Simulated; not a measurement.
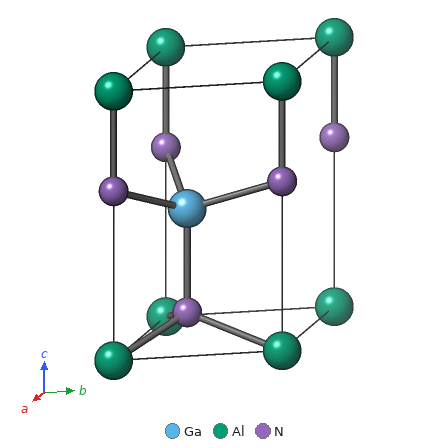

System: AlGaN₂, space group P3m1 (No. 156). The picture shows the conventional cell.

Structure:
```
CELL_PARAMETERS angstrom
3.14528 0.00000 0.00000
-1.57264 2.72389 0.00000
0.00000 0.00000 5.09689
ATOMIC_POSITIONS crystal
Ga 0.66667 0.33333 0.49717
Al 0.00000 0.00000 0.99926
N 0.00000 0.00000 0.62816
N 0.66667 0.33333 0.11180
```

Method: plane-wave DFT, no spin polarisation; energies at scaled volumes of the given cell, shape and fractions fixed, counted from the fit's minimum, third-order Birch-Murnaghan fit. Level: PBE.

k mesh 10×10×5; occupations Fermi–Dirac; smearing width 0.05 eV; potentials built-in PAW; wave cutoff 420 eV; density cutoff 1680 eV.

Describe the result: the energy and pressure against volume. The volume takes the values 10.26, 10.48, 10.70, 10.92, 11.14, 11.35, 11.57 Å³/atom.

A third-order Birch–Murnaghan fit gives V0 = 11.21 Å³/atom, B0 = 184 GPa and B′ = 4.1. The energy is 52.84 meV/atom at volume 10.26 Å³/atom and 6.52 meV/atom at 11.57 Å³/atom; the lowest computed point is at volume 11.14 Å³/atom (0.27 meV/atom). The pressure falls from 19.37 GPa at volume 10.26 Å³/atom to −5.53 GPa at 11.57 Å³/atom, and changes sign near 11.21 Å³/atom.

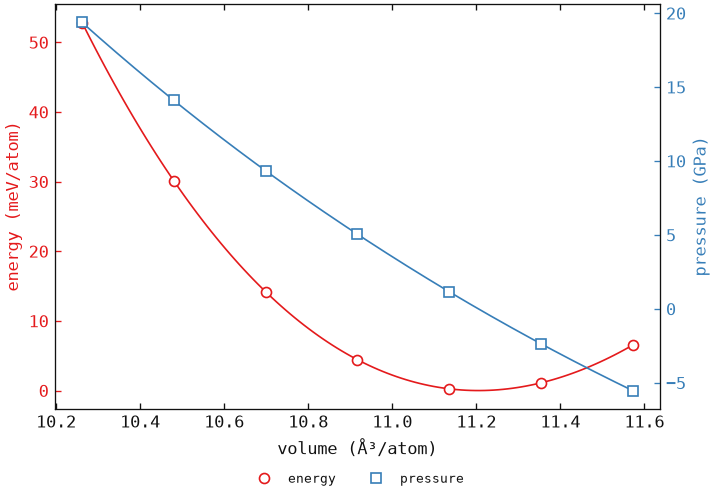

Limits of the calculation: the atomic fractions, and in a volume scan the shape, are frozen while scaling, which makes layered, chain and framework solids too stiff.

Cost: the PBE equation of state behind this (4 atoms in its input) took 25 s on 2 threads of Intel Xeon at 2.7 GHz. The host was shared, so the time is rough. The program was a development build.
